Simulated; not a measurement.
Read the following structure.

```
K Se
1.0
     7.57751    0.00000    0.00000
     0.00000    7.57751    0.00000
     0.00000    0.00000    7.57751
K Se
8 4
Direct
  0.25000 0.75000 0.75000
  0.25000 0.25000 0.75000
  0.25000 0.25000 0.25000
  0.25000 0.75000 0.25000
  0.75000 0.75000 0.25000
  0.75000 0.25000 0.25000
  0.75000 0.25000 0.75000
  0.75000 0.75000 0.75000
  0.00000 0.00000 0.00000
  0.00000 0.50000 0.50000
  0.50000 0.00000 0.50000
  0.50000 0.50000 0.00000
```

Question: What would you see if this were drawn?

Answer: It has the composition K₂Se. The lattice is face-centred cubic and the space group Fm-3m (No. 225). The structure type is antifluorite. There are 12 atoms in the cell: 8 K, 4 Se. About every K there are four Se in a tetrahedral arrangement at 3.28 Å. The coordination shell of Se holds eight K in a cubic arrangement at 3.28 Å. The bonds build a three-dimensional framework.

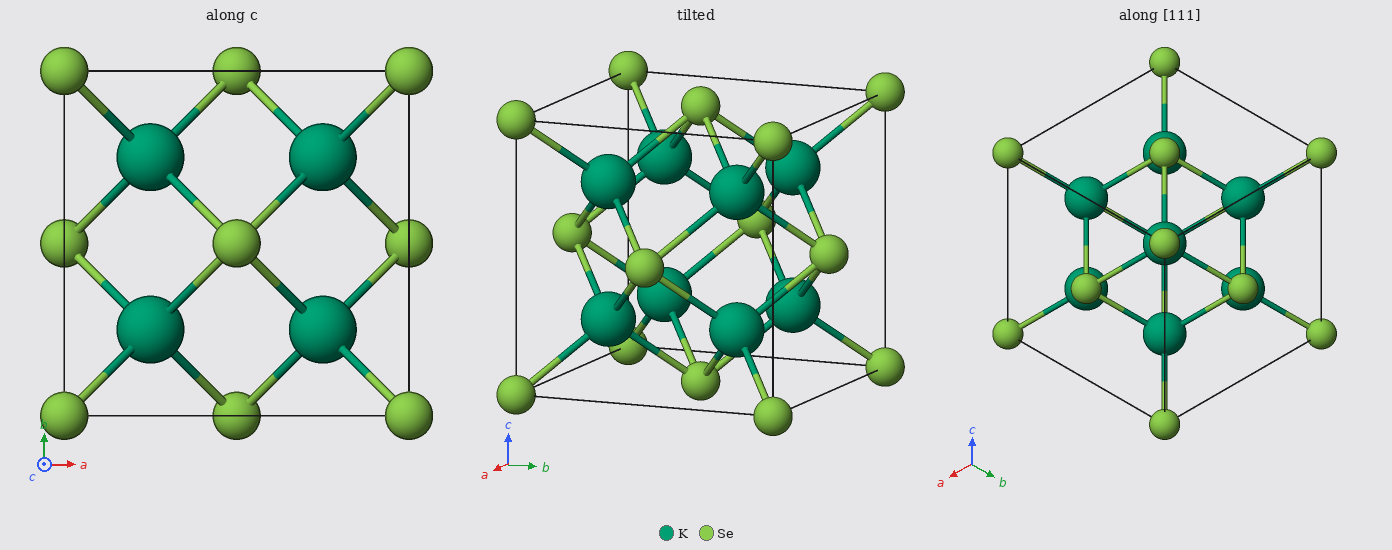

Ball-and-stick drawing of the structure, looking along the c axis, slightly off an axis and along [111]. The wireframe shows the conventional unit cell. Colours: potassium teal, selenium green.

It derives from a structure as deposited in the Crystallography Open Database. Earlier steps of the study may have refined or changed the cell and positions. A calculation with the program used it as input.

Timing: the BLYP single point behind this (3 atoms in its input) took 3 s of wall time on one thread (processor not recorded). Launch command: `dft run input.yaml --threads 1 --pin off --max-ram 1331MiB --backend cpu --events-out ev --progress --plain --runs-dir out`. The program was a development build.
